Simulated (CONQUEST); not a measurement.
**Density-of-states run, with input and output: Na**

Na (I4/mmm, 2 atoms in the cell), computed with Kohn-Sham DFT of a periodic cell, OLYP, PseudoDojo NC PBE, no spin polarisation (CONQUEST 1.3).

The structure derives from a Materials Project entry.

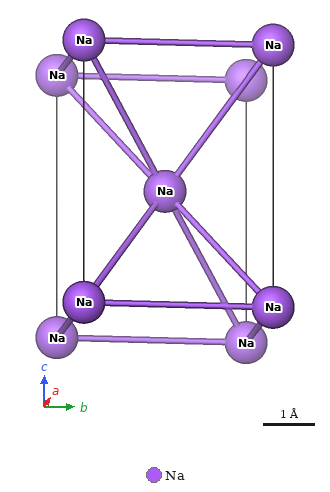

The structure as given in the input (ball-and-stick view of the cell of the calculation, seen at an oblique angle).

**Input file**
```
IO.Title Na
IO.Coordinates coords.dat
IO.FractionalAtomicCoords F
IO.Iprint 2
IO.Iprint_init 1
General.NumberOfSpecies 1
General.PseudopotentialType hamann
General.FunctionalType -110131
General.DifferentFunctional T
AtomMove.TypeOfRun static
AtomMove.FullStress T
Grid.GridCutoff 120
DM.SolutionMethod diagon
Diag.MPMesh T
Diag.GammaCentred T
Diag.MPMeshX 7
Diag.MPMeshY 7
Diag.MPMeshZ 5
Diag.kT 0.00734986
minE.SCTolerance 1e-6
Diag.SmearingType 1
Diag.MPOrder 2
SC.MaxIters 100
IO.AtomChargeOutput T
SC.KerkerPreCondition T
General.NeutralAtomProjector T
SC.WaveDependentMetric T
IO.writeDOS T
IO.write_proj_DOS T
%block ChemicalSpeciesLabel
1 22.990 Na
%endblock
```

Machine: 1 thread of Intel Xeon (Sapphire Rapids), 16 GiB of memory available, shared host.

Command:
```bash
Conquest, then PostProcessCQ with the Process lines added to Conquest_input
```

**The program's output**
```
Simulation cell dimensions:     7.1367 a0 x     7.1367 a0 x     9.9675 a0

      Atomic coordinates (a0)
         Atom         X         Y         Z  Species
            1    0.0000    0.0000    0.0000        1
            2    3.5684    3.5684    4.9837        1

         Monkhorst-Pack mesh:   7 x   7 x   5 gamma-centred
        This calculation includes non-local pseudopotentials,
         with a maximum core radius of     10.45701571

    Job title: Na
    Job to be run: static calculation

    Ground state search:
      Support functions represented with PAO basis
      1:1 PAO to SF mapping
      Non-spin-polarised electrons
      Solving for the K matrix using diagonalisation
      Using order  2 Methfessel-Paxton smearing

    Integration grid size:     36 x   36 x   60

    Integration grid spacing:  0.198 a0 x 0.198 a0 x 0.166 a0

    Number of species:  1
    --------------------------------------------------------
    |   #  mass (au)  Charge (e)  SF Rad (a0)  NSF  Label  |
    --------------------------------------------------------
    |   1     22.990       9.000       10.705    8  Na     |
    --------------------------------------------------------
          SCF tolerance:                 0.00000100
          SCF iterations:               100

    LibXC version:  6. 2. 2
    Using the GGA functional Handy & Cohen OPTX 01
    Using the GGA functional Lee, Yang & Parr

           radial cut-off to be used is taken to be max PAO cut-off radius for this species:   10.457016

           greatest ang. mom. for making density from PAOs:  1
    Minimum blocs/proc is     1215. Maximum blocs/proc is     1215
    set_atom_dens: In set_atomic_density, electrons :      18.000000000000
 matrix_size & matrix_size_padH =           16          16

    Screened ion int: energy:     -74.457615941308 Ha

    new_SC_potl: Starting.  Tolerance:  0.10000E-05

    PulayMixSC: Starting Pulay mixing, A_up =  0.500 A_dn =  0.500
    PulayMixSC: Spin non-polarised calculation.
    PulayMixSC: with Kerker preconditioning, q0 =  0.100
    PulayMixSC: with wave dependent metric, q1 =  0.100
          Proc:     0 findFermi_fixspin: Warning! Diag.NElecLess >= total number of electrons for spin channel  1 setting it equal to number of electrons, but this is slow and you may want to change it to something smaller.
          Harris-Foulkes Energy            :       -91.618156817319317 Ha
          GroundState Energy (kT --> 0)    :       -91.618227065142136 Ha
          Free Energy (E-TS)               :       -91.618250481083081 Ha
          DFT Total Energy                 :       -91.616259239816969 Ha
          Total number of electrons        :        17.999999999999677
    PulayMixSC: Pulay iteration     1 residual:              0.13834E-02
          Proc:     0 findFermi_fixspin: Warning! Diag.NElecLess >= total number of electrons for spin channel  1 setting it equal to number of electrons, but this is slow and you may want to change it to something smaller.
          Harris-Foulkes Energy            :       -91.616983645975552 Ha
          GroundState Energy (kT --> 0)    :       -91.617053905938775 Ha
          Free Energy (E-TS)               :       -91.617077325926516 Ha
          DFT Total Energy                 :       -91.616523720829761 Ha
          Total number of electrons        :        18.000035815439219
    PulayMixSC: Pulay iteration     2 residual:              0.62359E-03
          Proc:     0 findFermi_fixspin: Warning! Diag.NElecLess >= total number of electrons for spin channel  1 setting it equal to number of electrons, but this is slow and you may want to change it to something smaller.
          Harris-Foulkes Energy            :       -91.616611488619583 Ha
          GroundState Energy (kT --> 0)    :       -91.616681762575624 Ha
          Free Energy (E-TS)               :       -91.616705187227637 Ha
          DFT Total Energy                 :       -91.616603597254681 Ha
          Total number of electrons        :        18.000068007191409
    PulayMixSC: Pulay iteration     3 residual:              0.10949E-03
          Proc:     0 findFermi_fixspin: Warning! Diag.NElecLess >= total number of electrons for spin channel  1 setting it equal to number of electrons, but this is slow and you may want to change it to something smaller.
          Harris-Foulkes Energy            :       -91.616604104235506 Ha
          GroundState Energy (kT --> 0)    :       -91.616674386929446 Ha
          Free Energy (E-TS)               :       -91.616697814494088 Ha
          DFT Total Energy                 :       -91.616604087795338 Ha
          Total number of electrons        :        18.000074198546216
    PulayMixSC: Pulay iteration     4 residual:              0.69928E-05
          Proc:     0 findFermi_fixspin: Warning! Diag.NElecLess >= total number of electrons for spin channel  1 setting it equal to number of electrons, but this is slow and you may want to change it to something smaller.
          Harris-Foulkes Energy            :       -91.616604429007239 Ha
          GroundState Energy (kT --> 0)    :       -91.616674706490656 Ha
          Free Energy (E-TS)               :       -91.616698132318461 Ha
          DFT Total Energy                 :       -91.616604401198686 Ha
          Total number of electrons        :        18.000069592346396
    PulayMixSC: Pulay iteration     5 residual:              0.64403E-05
          Proc:     0 findFermi_fixspin: Warning! Diag.NElecLess >= total number of electrons for spin channel  1 setting it equal to number of electrons, but this is slow and you may want to change it to something smaller.
          Harris-Foulkes Energy            :       -91.616604605925147 Ha
          GroundState Energy (kT --> 0)    :       -91.616674880879259 Ha
          Free Energy (E-TS)               :       -91.616698305863963 Ha
          DFT Total Energy                 :       -91.616604605902779 Ha
          Total number of electrons        :        18.000071414646133
    PulayMixSC: Pulay iteration     6 residual:              0.46555E-06
    PulayMixSC: Reached SCF tolerance of  0.46555E-06 after      6 iterations
      | Number of electrons      =        18.000071
      |* band energy as 2Tr[K.H] =       -21.809442416030734 Ha
      |  screened ion-ion energy =       -74.457615941307964 Ha
      |  Ha correction           =         0.520341681811422 Ha
      |  XC correction           =         4.130112877646166 Ha
      | GS Energy with kT -> 0   =       -91.616674880879259 Ha
      | Free Energy as E-TS      =       -91.616698305863963 Ha
      |* Harris-Foulkes energy   =       -91.616604605925147 Ha
      |* DFT total energy        =       -91.616604605902779 Ha
      |  estimated accuracy      =        -0.000000000022368 Ha
          Proc:     0 findFermi_fixspin: Warning! Diag.NElecLess >= total number of electrons for spin channel  1 setting it equal to number of electrons, but this is slow and you may want to change it to something smaller.
    get_E_and_F: Change in energy during last step of electronic optimisation: -0.17692E-06

    BIBLIOGRAPHY: Please consider citing the following references in the conquest.bib file

    CONQUEST:         Bowler2002pt, Miyazaki2004, Nakata2020
    Basis:            Bowler2019
    DM:               Bowler:2006xr
    Pseudopotentials: Hamann2013, Bowler2019
    XC references from LibXC:
      C. Lee, W. Yang, and R. G. Parr.,  Phys. Rev. B 37, 785 (1988)

    Warnings written to file Conquest_warnings; please check
```

**File coords.dat**
```
    7.1367059695     0.0000000000     0.0000000000
    0.0000000000     7.1367059695     0.0000000000
    0.0000000000     0.0000000000     9.9674612801
2
  0.0000000000   0.0000000000   0.0000000000 1 T T T
  3.5683529848   3.5683529848   4.9837306401 1 T T T
```

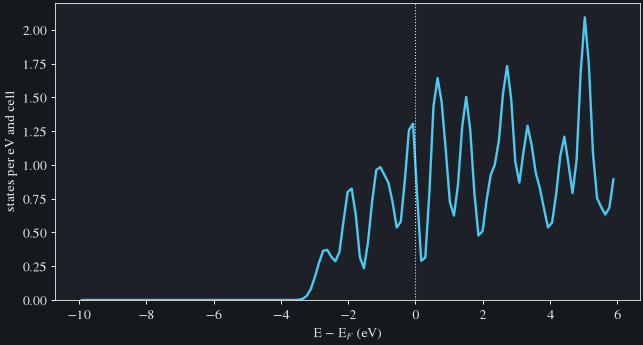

Density of states from the levels on the mesh of the run, whose fine structure reflects that mesh, with energies from the Fermi level of the run. At the top of the window the curve may fall because the computed bands end.

**Key numbers**

- outcome: converged
- space group (tolerance 0.01 Å): I4/mmm (139)
- electrons treated: 18
- free energy: −2493.0174 eV
- Fermi energy of the self-consistent step: −3.665 eV
- gap on the k-point mesh: none (metallic)
- wall time: 12 s
- peak memory: 0.39 GiB

**Remarks**

Settings noted for this run: SC.KerkerPreCondition set to T; General.NeutralAtomProjector set to T; SC.WaveDependentMetric set to T. Further notes kept with the run: read_and_write: Functional in input file differs to pseudopotential but proceeding: -110131 101. Points of doubt noted for this run: potential of other functional; small atomic basis.
